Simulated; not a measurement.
ZrSe2

```xyz
3
Lattice="3.8725 0.0000 0.0000 -1.9362 3.3537 0.0000 0.0000 0.0000 6.3134" Properties=species:S:1:pos:R:3 pbc="T T T"
Zr    0.0000    0.0000    0.0000
Se    1.9363    1.1179    4.7351
Se    0.0000    2.2358    1.5784
```

Space group P-3m1; not relaxed (largest force 0.3 eV/Å); computed pressure about −4 GPa in this cell.

All numbers below come from Kohn-Sham DFT of a periodic cell, PBE with D4, built-in PAW.

In a PAW calculation such maps are meaningful between the atoms, not at the nuclei.

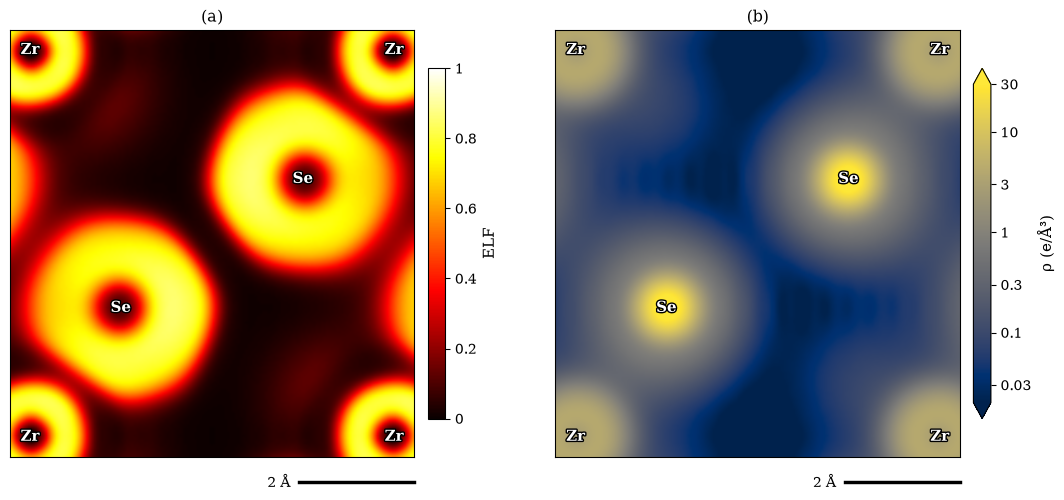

Figure 1. (a) ELF; (b) valence charge density (pseudo) on the (110) plane of the conventional cell.

Question: Read the bonding off the picture.

Answer:
- The plane passes through Zr and Se nuclei.
- Zr–Se (2.74 Å): ρ is about 0.37 e/Å³ halfway; the ELF is about 0.45 at the midpoint.
- Between the atoms the lowest density in this plane is 0.008 e/Å³.
- The features right at Zr lie inside the PAW spheres, where the map follows smoothed inner orbitals and isn't to be read closely.

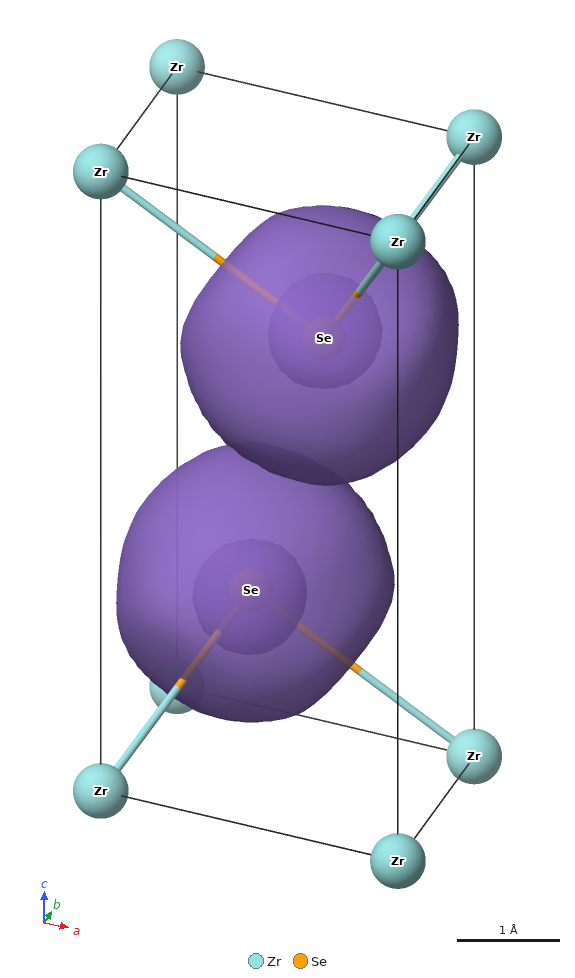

Figure 2. Isosurface of the electron localisation function at 0.65 (purple), seen slightly off an axis. Core shells and regions of very low density are left out. Sticks mark near contacts.

Question: What do the ELF domains correspond to?

Answer: The ELF exceeds this value in two regions wrapped around Se (the valence shell of each), counted in one cell of 3 atoms. Regions shared between cells count once.

Question: Does the calculation give a band gap?

Answer: It is gapped, with a Kohn–Sham gap of 0.47 eV at the computed k-points (the band edges may lie off the mesh, which would make the gap smaller).

Run time: the PBE+D4 single point behind this (3 atoms in its input) took 3.5 s of wall time on 2 threads of Arm Neoverse V1, with a peak memory of 0.39 GiB. Command: `dft run input.yaml --threads 2 --pin off --max-ram 5120MiB --backend cpu --events-out ev --progress --plain --runs-dir out`. The host was shared, and the program was a development build.
